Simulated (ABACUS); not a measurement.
# Energy of Ni along an even scaling of the cell

System: Ni (Im-3m, 1 atom in the cell).
Method: Kohn-Sham DFT of a periodic cell, PBE, PseudoDojo NC SR 0.4.1 PBE standard, spin-polarised (ABACUS 3.10.1).

The 7 runs differ only in the geometry, by an even scaling of the cell at fixed fractional positions. The structure derives from a Materials Project entry.

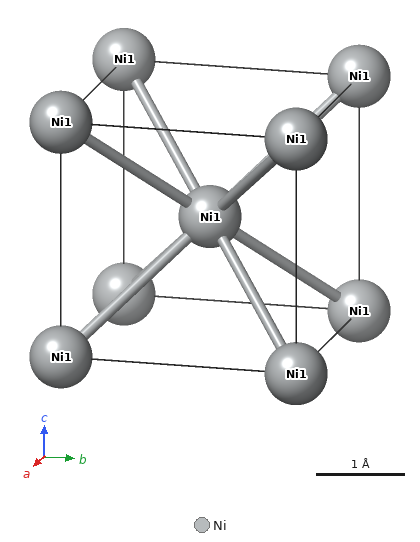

Figure 1. The structure of run 4 (ball-and-stick view of the cell 2 times as large as that of the calculation, set on its symmetry axes, seen slightly off an axis; atoms are numbered from 1 in the order of the input).

**The input of run 4**
```
INPUT_PARAMETERS
suffix              Ni
calculation         scf
basis_type          lcao
pseudo_dir          ./
orbital_dir         ./
symmetry            1
dft_functional      pbe
ecutwfc             100
pseudo_rcut         10
nspin               2
nbands              14
ks_solver           genelpa
smearing_method     fd
smearing_sigma      0.00367493
scf_thr             1e-07
scf_nmax            100
mixing_type         broyden
mixing_beta         0.4
cal_force           1
cal_stress          1
out_mul             1
```

**File STRU of run 4**
```
ATOMIC_SPECIES
Ni 58.6934 Ni.upf

NUMERICAL_ORBITAL
Ni_confined-atom_7au_3s2p2d1f.orb

LATTICE_CONSTANT
1.8897261246

LATTICE_VECTORS
-1.3837154700 1.3837154700 1.3837154700
1.3837154700 -1.3837154700 1.3837154700
1.3837154700 1.3837154700 -1.3837154700

ATOMIC_POSITIONS
Direct

Ni
0.0
1
0.0000000000 0.0000000000 0.0000000000 1 1 1 mag 1
```

**File KPT of run 4**
```
K_POINTS
0
Gamma
13 13 13 0 0 0
```

Command:
```bash
OMP_NUM_THREADS=1 mpirun -np 4 abacus > log
```

Lattice vectors (Å) and fractional positions of run 4:
```
  -1.383715    1.383715    1.383715
   1.383715   -1.383715    1.383715
   1.383715    1.383715   -1.383715
Ni  0.000000  0.000000  0.000000
```

Run 6 differs from it as follows:
```diff
--1.3837154700 1.3837154700 1.3837154700
-1.3837154700 -1.3837154700 1.3837154700
-1.3837154700 1.3837154700 -1.3837154700
+-1.4019243406 1.4019243406 1.4019243406
+1.4019243406 -1.4019243406 1.4019243406
+1.4019243406 1.4019243406 -1.4019243406
```

**Results, with one run withheld**

| run | volume per atom (Å³) | free energy per atom, from the lowest run given (meV) | pressure (GPa) |
| --- | --- | --- | --- |
| 1 | 9.962 | 74.37 | 24.82 |
| 2 | 10.174 | 45.47 | 18.76 |
| 3 | 10.385 | 24.34 | 13.36 |
| 4 | 10.597 | 9.83 | 8.55 |
| 5 | 10.809 | 1.52 | 4.24 |
| 6 | 11.021 | ? | ? |
| 7 | 11.233 | 0.00 | −2.98 |

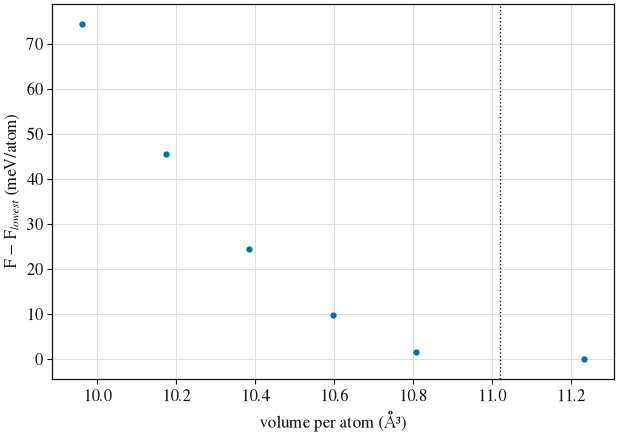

Figure 2. Free energy per atom of the runs given; the dotted line marks run 6.

Estimate the energy of run 6 from the others.

A cubic polynomial in V^(−2/3) (the Birch–Murnaghan form), fitted to the 6 runs given, misses them by at most 0.06 meV per atom. With x = V^(−2/3) − 0.20838 Å⁻², it reads F = 14.863 + 4907.6 x + 3.7305e+05 x² + 1.2541e+06 x³ (meV per atom). At run 6 it gives −1.61 meV per atom, and the run itself gives −1.46. The slope of the fit gives a pressure −dF/dV of 0.48 GPa there, and the run prints 0.42 GPa. The two needn't agree exactly: the fit is approximate, and the printed stress carries an error of its own. The fit has its minimum at 11.050 Å³ per atom, where V d²F/dV² gives 182 GPa: the bulk modulus at this level, since symmetry fixes the shape and the positions.

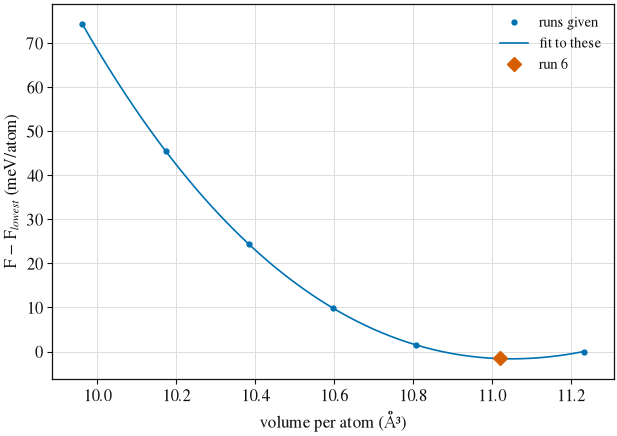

Figure 3. The fit and the withheld run.

**Some lines of the output (run 6)**
```
[...]
 E_Fermi        1.3354770898         18.1700979691
 E_Fermi        1.3360279629         18.1775929821
 E_Fermi        1.3359073025         18.1759513133
 E_Fermi        1.3359150456         18.1760566635
 E_Fermi        1.3359073682         18.1759522082
 E_Fermi        1.3359036898         18.1759021602
 E_Fermi        1.3359036295         18.1759013402
 E_Fermi        1.3359029167         18.1758916415
 E_KS(sigma->0) -335.5701387589      -4565.6659657711
 E_Fermi        1.3359029033         18.1758914595
 final etot is -4565.6736529 eV
 EFERMI = 18.175891459 eV
 TOTAL-PRESSURE: 4.207934 KBAR
 !FINAL_ETOT_IS -4565.6736528912852009 eV
```

Notes: Points of doubt noted for this run: home made orbitals.

Wall times: PBE single point, 16 s; PBE equation of state (6 runs), 14 to 18 s each. They ran on 4 MPI ranks of AMD EPYC 7B13 (Zen 3). This isn't a like-for-like benchmark. The hosts were shared with other jobs.
